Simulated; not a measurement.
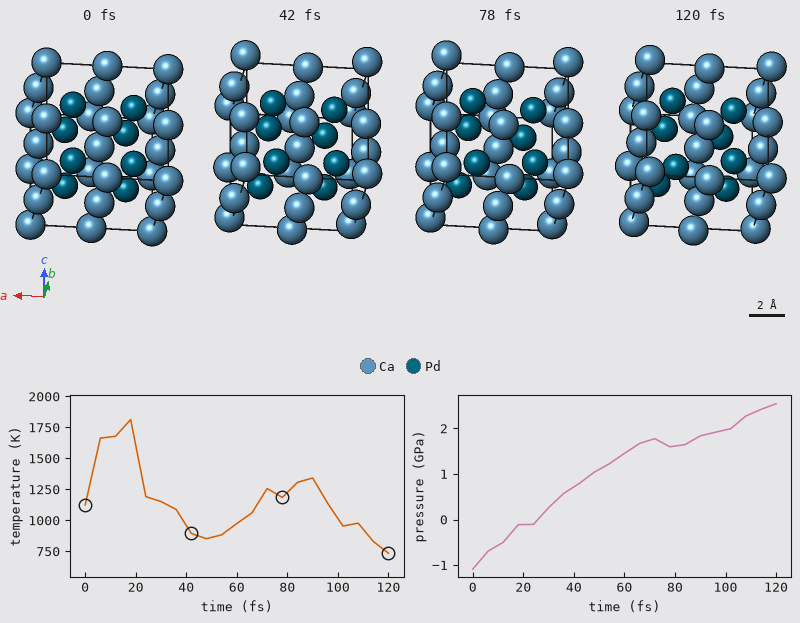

A Born-Oppenheimer molecular dynamics run of a 16-atom cell of CaPd (set up in Pm-3m), 120 fs long. Frames and the history of the run. The picture is a spheres-only view of the simulation cell, seen from a free direction.

These are results of an electronic-structure code, DFT PBE, scalar-relativistic, plane waves, PAW, not measurements. Set-up: plane-wave cutoff 420 eV; k-point mesh 2 × 2 × 2; Fermi-Dirac smearing 0.103 eV; volume 1.04 times that of the reference crystal; Langevin thermostat (NVT); set temperature 1200 K; time step 6 fs; friction 0.02 per fs.

> Describe the run.

Over the second half the temperature averages 1069 K (spread ±187 K). The potential energy in the second half lies on average 142 meV per atom above the first frame. The mean pressure there is 1.9 GPa. In the second half of the run the atoms are, in the root-mean-square, this far from where they began (common drift taken out): Pd 0.35 Å, Ca 0.31 Å. The run lasts only 120 fs, too short to tell vibration from diffusion. The time step of 6 fs is long for the fastest vibrations here (lightest element calcium).

Limits of the set-up: the k-point mesh is coarse for a cell with partly filled bands.

The run took of the order of 13 core-minutes on a shared host.
